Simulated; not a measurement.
## Mending a geometry relaxation on TiO2

System: TiO2 (6 atoms in the cell).
Method of run 1: DFT r2SCAN, scalar-relativistic, plane waves, PAW, no spin polarisation.

The structure derives from a Materials Project entry. The run did not end well. Text and figures count atoms from 1; the logs count them from 0 in places.

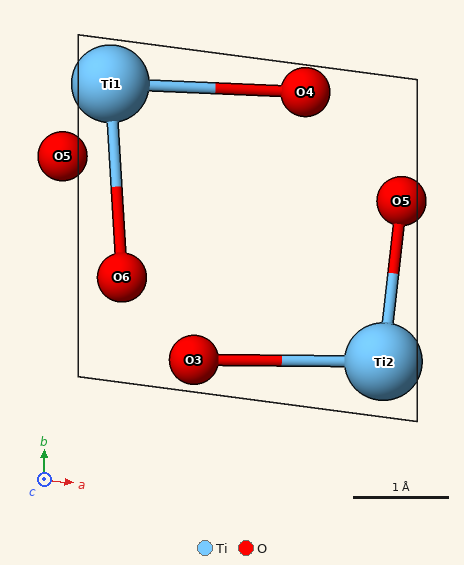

Figure 1. The structure as given in the input (ball-and-stick view of the cell of the calculation, along the c axis; atoms are numbered from 1 in the order of the input). An atom can appear more than once, as a periodic image.

### The input, run 1
```yaml
crystal:
  lattice:
    - [2.706034, -2.706655, 0.0]
    - [2.706034, 2.706655, 0.0]
    - [-2.633531, 0.0, 4.796637]
  atoms:
    - { symbol: Ti, position: [0.0947175778, 0.8691075918, 0.2422258614] }
    - { symbol: Ti, position: [0.9000912455, 0.1623504421, 0.7884914682] }
    - { symbol: O, position: [0.3413271259, 0.0941653311, 0.6570125825] }
    - { symbol: O, position: [0.6699812264, 0.920283193, 0.3483756267] }
    - { symbol: O, position: [0.9535829897, 0.6386725522, 0.8575072003] }
    - { symbol: O, position: [0.1288666961, 0.3071137984, 0.179489249] }
basis:
  ecutwfc: 500
kpoints:
  mp_grid: { grid: [6, 6, 4] }
hamiltonian:
  xc: r2scan
scf:
  occupations: { method: gaussian, width: 0.02 }
output:
  forces: true
  stress: true
  eigenvalues: true
relax:
  adjacent_minimum: "off"
  f_tol: 0.005
  max_steps: 1
  cell: { stress_tol: 0.05 }
```

Command:
```bash
dft run input.yaml --threads 1 --pin off --max-ram 2560MiB --backend cpu --events-out ev --progress --plain --runs-dir out
```

Hardware: 1 thread of Arm Neoverse V1, 24 GiB of memory available, shared host.

### Output, shortened to warnings, some set-up lines, iterations and results (run 1)
```
Error: variable-cell relaxation did not converge after 1 steps: max|allowed force component| = 3.89e0 eV/Å (threshold 5.0e-3), largest principal stress residual = 1.61e1 GPa on the free part of the cell (threshold 5.0e-2). Raise `relax.max_steps` over both its present limit and 1, loosen the thresholds, or start from a cell closer to the target (`relax.cell.p_target` or …
Basis set: ecut = 500 eV, 1741 PW (Γ), exchange–correlation on 120×120×160 points (64 copies of the dense FFT grid, shifted against one another)
Symmetry: 1 space group operations
k-points: 76 of 144 (time reversal used)
Initial density: superposition of atomic densities (neutral atoms: chi_scale 0, normalization atom), corrected by the library's trained network
[...]
SCF iter   1: F=—  HF=-7291.748482 eV  |F-HF|=—  |Δ(HF+E_count)|=         —  Δρ=2.62e-2  dr2=5.78e-1  dr2_τ=4.09e-1  ethr=1.77e-3  ⟨swp⟩=5.8  Hψ=9656  notcnv=0
SCF iter   2: F=—  HF=-7291.788243 eV  |F-HF|=—  |Δ(HF+E_count)|=   3.98e-2  Δρ=1.31e-2  dr2=6.48e-2  dr2_τ=3.22e-2  ethr=1.20e-3  ⟨swp⟩=3.0  Hψ=5034  notcnv=0  defer=127
SCF iter   3: F=—  HF=-7291.779766 eV  |F-HF|=—  |Δ(HF+E_count)|=   8.48e-3  Δρ=4.07e-3  dr2=7.34e-3  dr2_τ=6.11e-4  ethr=1.35e-4  ⟨swp⟩=2.0  Hψ=3546  notcnv=0  defer=127
SCF iter   4: F=—  HF=-7291.779834 eV  |F-HF|=—  |Δ(HF+E_count)|=   6.75e-5  Δρ=1.27e-3  dr2=6.93e-4  dr2_τ=1.41e-4  ethr=1.53e-5  ⟨swp⟩=2.0  Hψ=3389  notcnv=0  defer=127
SCF iter   5: F=—  HF=-7291.779895 eV  |F-HF|=—  |Δ(HF+E_count)|=   6.08e-5  Δρ=3.55e-4  dr2=8.97e-5  dr2_τ=1.39e-5  ethr=1.44e-6  ⟨swp⟩=2.0  Hψ=3554  notcnv=0  defer=127
SCF iter   6: F=—  HF=-7291.779895 eV  |F-HF|=—  |Δ(HF+E_count)|=   4.04e-7  Δρ=1.49e-4  dr2=1.94e-5  dr2_τ=1.36e-6  ethr=1.87e-7  ⟨swp⟩=2.0  Hψ=3332  notcnv=0  defer=127
SCF iter   7: F=—  HF=-7291.779894 eV  |F-HF|=—  |Δ(HF+E_count)|=   1.33e-6  Δρ=4.30e-5  dr2=1.50e-6  dr2_τ=1.01e-7  ethr=4.05e-8  ⟨swp⟩=2.1  Hψ=2995  notcnv=0  defer=127
SCF iter   8: F=—  HF=-7291.779895 eV  |F-HF|=—  |Δ(HF+E_count)|=   1.09e-6  Δρ=3.79e-5  dr2=1.00e-6  dr2_τ=1.02e-7  ethr=3.13e-9  ⟨swp⟩=2.0  Hψ=3344  notcnv=0  defer=127
SCF iter   9: F=—  HF=-7291.779895 eV  |F-HF|=—  |Δ(HF+E_count)|=   1.26e-7  Δρ=7.64e-6  dr2=3.67e-8  dr2_τ=3.81e-9  ethr=2.09e-9  ⟨swp⟩=2.0  Hψ=3141  notcnv=0  defer=127
SCF iter  10: F=—  HF=-7291.779895 eV  |F-HF|=—  |Δ(HF+E_count)|=   1.68e-8  Δρ=2.68e-6  dr2=4.51e-9  dr2_τ=6.69e-10  ethr=7.64e-11  ⟨swp⟩=2.0  Hψ=3099  notcnv=0  defer=127
SCF iter  11: F=—  HF=-7291.779895 eV  |F-HF|=—  |Δ(HF+E_count)|=   1.01e-9  Δρ=1.29e-6  dr2=9.37e-10  dr2_τ=1.50e-10  ethr=9.41e-12  ⟨swp⟩=2.0  Hψ=3337  notcnv=0  defer=127
SCF iter  12: F=-7291.779895 eV  HF=-7291.779895 eV  |F-HF|=1.82e-11  |Δ(HF+E_count)|=  2.29e-10  Δρ=3.01e-7  dr2=5.38e-11  dr2_τ=6.34e-12  ethr=1.00e-12  ⟨swp⟩=8.4  Hψ=10166 …
SCF 1 converged in 12 iterations: F = -7291.779895 eV  dr2 = 5.38e-11
relax step   1: F+E_penalty+E_count = -7291.77989482 eV  Δ(F+E_penalty+E_count) = +0.000e0 eV  max|allowed force component| = 3.895e0 eV/Å  Δτ_max = 0.0000 Å  P = +2.328 GPa  …
Step failed. What follows is not a result of the run: it is the report of the last solve that finished, which converged after 12 SCF iterations.
Free energy (F): -7291.779895 eV
Harris-Foulkes:  -7291.779895 eV  (|F-HF|=1.82e-11)
Internal energy: -7291.779895 eV  (E = F + TS)
E sigma→0 (E₀):  -7291.779895 eV
Fermi energy:    8.016733 eV
--- Per-component energies (eV) ---
  E_band       = -522.879207
  E_kinetic    = 1252.681894
  E_local      = -3691.128012  (includes V_loc(G=0)·N_el)
  E_nonlocal   = 193.280495
  E_hartree    = 1434.484017
  E_xc         = -482.418295
  E_vxc        = -693.157106  (∫ρ·V_xc dr)
  E_paw        = -2748.375480  (= ΣΔE_a)
  E_vpaw       = -499.567426  (= ΣTr[D̂ρ^β])
  E_aug_tail   = 0.004365  (compensation charges beyond the density's cutoff)
  E_vtau       = 46.038643  (kinetic-family band-sum trace: ∫τ·v_τ [+ j·A + Jᵃ·Aᵃ] dr)
  E_ewald      = -3249.674201
  E_core_change = -0.634678  (= ΣΔE_core)
  E_smearing   = -0.000000  (= −TS)
  E_closure    = 0.000000  (closes the sum)
  Σ components = -7291.779895   (vs F -7291.779895, Δ=0.00e0)
--- Forces (eV/Å), atoms counted from 1 ---
  atom   1  Ti    -0.56244803    -0.44853393     3.89454638
  atom   2  Ti    -1.32905494    -1.69122451    -3.48984756
  atom   3  O     -0.75620855    -0.08374416     1.45226783
  atom   4  O      0.61603611    -1.24888848    -0.58545126
  atom   5  O      1.74341452     2.21010565    -0.99263493
  atom   6  O      0.28826449     1.26227553    -0.27887798
  max |Σ_I F_I| component: 9.90e-6 eV/Å
--- Stress (GPa, compression-positive) ---
        0.783925      15.421740      -1.613812
       15.421743       0.496845       2.089026
       -1.613809       2.089023       5.703170
  P = ⅓ Tr σ = 2.3280 GPa (23.280 kbar)
End of that report.
Error: variable-cell relaxation did not converge after 1 steps: max|allowed force component| = 3.89e0 eV/Å (threshold 5.0e-3), largest principal stress residual = 1.61e1 GPa on the free part of the cell (threshold 5.0e-2). Raise `relax.max_steps` over both its present limit and 1, loosen the …
```

Q: Diagnose this run and give a change of the input that cures it.

A: The run did not converge: “variable-cell relaxation did not converge after 1 steps: max|allowed force component| = 3.89e0 eV/Å (threshold 5.0e-3), largest principal stress residual = 1.61e1 GPa on the free part of the cell (threshold 5.0e-2). Raise `relax.max_steps` over both its present limit and 1, loosen the thresholds, or start from a cell closer to the target (`relax.cell.p_target` or `relax.cell.sigma_target`) …” Its last values aren't those of a finished run.

A run of the same system that converges differs from this input as follows (lines with − go, lines with + come):
```diff
-  max_steps: 1
+  max_steps: 100
```

### Output, shortened to warnings, some set-up lines, iterations and results (run 2)
```
Basis set: ecut = 500 eV, 1741 PW (Γ), exchange–correlation on 120×120×160 points (64 copies of the dense FFT grid, shifted against one another)
Symmetry: 1 space group operations
k-points: 76 of 144 (time reversal used)
Initial density: superposition of atomic densities (neutral atoms: chi_scale 0, normalization atom), corrected by the library's trained network
[...]
SCF iter   1: F=—  HF=-7291.748482 eV  |F-HF|=—  |Δ(HF+E_count)|=         —  Δρ=2.62e-2  dr2=5.78e-1  dr2_τ=4.09e-1  ethr=1.77e-3  ⟨swp⟩=5.8  Hψ=9656  notcnv=0
SCF iter   2: F=—  HF=-7291.788243 eV  |F-HF|=—  |Δ(HF+E_count)|=   3.98e-2  Δρ=1.31e-2  dr2=6.48e-2  dr2_τ=3.22e-2  ethr=1.20e-3  ⟨swp⟩=3.0  Hψ=5034  notcnv=0  defer=127
SCF iter   3: F=—  HF=-7291.779766 eV  |F-HF|=—  |Δ(HF+E_count)|=   8.48e-3  Δρ=4.07e-3  dr2=7.34e-3  dr2_τ=6.11e-4  ethr=1.35e-4  ⟨swp⟩=2.0  Hψ=3546  notcnv=0  defer=127
SCF iter   4: F=—  HF=-7291.779834 eV  |F-HF|=—  |Δ(HF+E_count)|=   6.75e-5  Δρ=1.27e-3  dr2=6.93e-4  dr2_τ=1.41e-4  ethr=1.53e-5  ⟨swp⟩=2.0  Hψ=3389  notcnv=0  defer=127
SCF iter   5: F=—  HF=-7291.779895 eV  |F-HF|=—  |Δ(HF+E_count)|=   6.08e-5  Δρ=3.55e-4  dr2=8.97e-5  dr2_τ=1.39e-5  ethr=1.44e-6  ⟨swp⟩=2.0  Hψ=3554  notcnv=0  defer=127
[... 57 lines ...]
SCF iter   5: F=—  HF=-7292.663317 eV  |F-HF|=—  |Δ(HF+E_count)|=   1.04e-9  Δρ=9.93e-7  dr2=3.02e-10  dr2_τ=1.04e-10  ethr=4.86e-12  ⟨swp⟩=2.1  Hψ=3480  notcnv=0
SCF iter   6: F=—  HF=-7292.663317 eV  |F-HF|=—  |Δ(HF+E_count)|=  1.24e-10  Δρ=5.54e-7  dr2=1.06e-10  dr2_τ=2.97e-11  ethr=1.00e-12  ⟨swp⟩=5.0  Hψ=7943  notcnv=0
SCF iter   7: F=-7292.663317 eV  HF=-7292.663317 eV  |F-HF|=9.09e-13  |Δ(HF+E_count)|=  3.09e-11  Δρ=2.35e-7  dr2=1.81e-11  dr2_τ=3.90e-12  ethr=1.00e-12  ⟨swp⟩=4.0  Hψ=7155  …
SCF 7 converged in 7 iterations: F = -7292.663317 eV  dr2 = 1.81e-11
relax step   7: F+E_penalty+E_count = -7292.66331739 eV  Δ(F+E_penalty+E_count) = +1.180e-3 eV  max|allowed force component| = 3.553e-3 eV/Å  Δτ_max = 0.0000 Å  P = -0.000 …
basis re-selected at this cell: Δ(F+E_penalty+E_count) = +1.180e-3 eV, ΔP = -0.006 GPa vs the last step (what re-selecting the basis moved, of the pressure what is left beyond the Pulay correction that the steps carried, after the strain that the cell walked since its last selection, with what the …
SCF converged after 7 iterations
Free energy (F): -7292.663317 eV
Harris-Foulkes:  -7292.663317 eV  (|F-HF|=9.09e-13)
Internal energy: -7292.663317 eV  (E = F + TS)
E sigma→0 (E₀):  -7292.663317 eV
Fermi energy:    8.152048 eV
--- Per-component energies (eV) ---
  E_band       = -507.961487
  E_kinetic    = 1251.722970
  E_local      = -3571.607804  (includes V_loc(G=0)·N_el)
  E_nonlocal   = 191.965091
  E_hartree    = 1382.870651
  E_xc         = -482.714998
  E_vxc        = -693.318380  (∫ρ·V_xc dr)
  E_paw        = -2747.618636  (= ΣΔE_a)
  E_vpaw       = -498.330975  (= ΣTr[D̂ρ^β])
  E_aug_tail   = 0.004419  (compensation charges beyond the density's cutoff)
  E_vtau       = 45.861967  (kinetic-family band-sum trace: ∫τ·v_τ [+ j·A + Jᵃ·Aᵃ] dr)
  E_ewald      = -3316.650332
  E_core_change = -0.634678  (= ΣΔE_core)
  E_smearing   = -0.000000  (= −TS)
  E_closure    = -0.000000  (closes the sum)
  Σ components = -7292.663317   (vs F -7292.663317, Δ=0.00e0)
--- Forces (eV/Å), atoms counted from 1 ---
  atom   1  Ti     0.00033077    -0.00121837     0.00062800
  atom   2  Ti    -0.00006446     0.00163510     0.00143332
  atom   3  O      0.00053215    -0.00063513     0.00208579
  atom   4  O     -0.00048043     0.00062911    -0.00270775
  atom   5  O     -0.00022759    -0.00055614    -0.00354959
  atom   6  O     -0.00008413     0.00013813     0.00213221
  max |Σ_I F_I| component: 2.20e-5 eV/Å
--- Stress (GPa, compression-positive) ---
       -0.005664      -0.003694       0.000255
       -0.003694      -0.006882       0.000587
        0.000255       0.000587       0.012416
  P = ⅓ Tr σ = -0.0000 GPa (-0.000 kbar)
--- Relaxed structure (6 steps of the walk, 6 accepted, 1 SCFs on fresh bases) ---
[...]
```

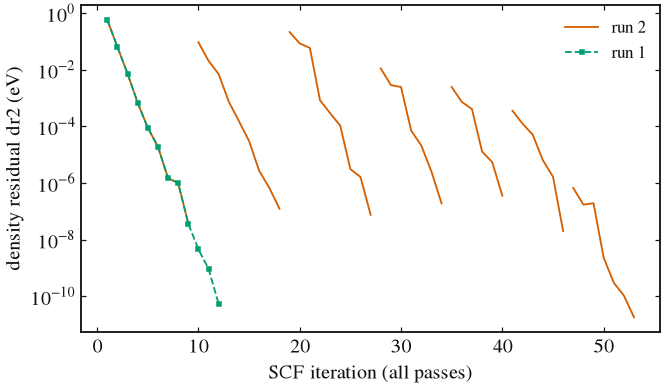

Figure 2. Convergence of the two runs: density residual dr2 against the SCF iteration. A break in a curve parts two SCF passes. Run 2 takes 53 iterations in all, and run 1 stops after 12.

### The two runs side by side

```tsv
quantity	run 1	run 2
outcome	not converged	converged
free energy per atom (eV)	–	−1215.4439
gap on the mesh (eV)	–	2.58
pressure (GPa)	–	0.00
volume per atom (Å³)	–	11.40
largest force (eV/Å)	–	0.004
SCF iterations	–	53
irreducible k-points	–	76
wall time (shared host)	59 s	5.6 min
```
